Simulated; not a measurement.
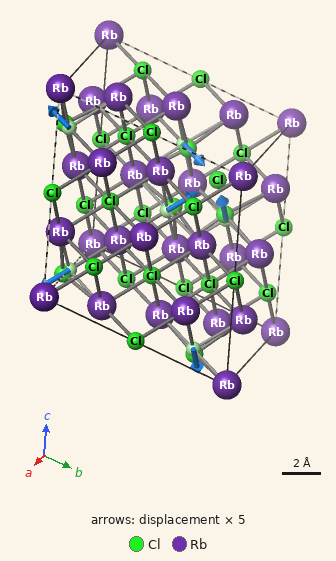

A relaxation of a defect cell of composition Rb₁₅Cl₁₇ (cell charge +1). The starting structure is drawn faded, the final one solid; blue arrows show the displacements, 5 times their true length.

A ball-and-stick model of the cell of the calculation (origin shifted), seen slightly off an axis.

Case: Cl on a Rb site (a), charge +1, atoms relaxed at the host's cell.

These are results of DFT PBEsol, scalar-relativistic, plane waves, PAW, not measurements. Set-up: plane-wave cutoff 420 eV; k-point mesh 2 × 2 × 2; occupations gaussian; smearing width 0.01 eV; mesh shifted by (0.5, 0.5, 0.5); collinear spin; atoms relaxed in a fixed cell; force threshold 0.025 eV/Å; at most 45 steps.

> Which element moves most?

Chlorine: up to 0.41 Å, against 0.02 Å for rubidium.

> What did the optimiser do to the structure, and how much energy did it gain?

After 5 accepted moves (6 points after the start) the energy has fallen by 0.463 eV per cell of the calculation. Largest force component: 0.27 eV/Å at the start, 0.0023 eV/Å at the end. 1 step only repeated the SCF at the same geometry. The largest moves, 0.41 Å, are those of Cl atoms. Largest moves by element: Cl 0.41 Å, Rb 0.02 Å. The cell doesn't change. Near-neighbour distances that change, for instance: Cl–Rb 3.220 → 3.633 Å, Cl–Rb 3.248 → 3.278 Å, Cl–Rb 3.293 → 3.281 Å. Bond angles that change, for instance: Cl–Rb–Cl 92.6° → 77.7°, Rb–Cl–Rb 177.4° → 167.7°, Rb–Cl–Rb 91.3° → 83.8°.

Limits of the set-up: the cell is charged, on a uniform background, and energies carry no finite-size correction.

Run time: the PBEsol relaxation behind this (32 atoms in its input) needed 3.2 min (wall time) on 4 threads (processor not recorded). The command was `dft run input.yaml --threads 4 --pin off --max-ram 6144MiB --backend cpu --events-out ev --progress --plain --runs-dir out`. The program was a development build.
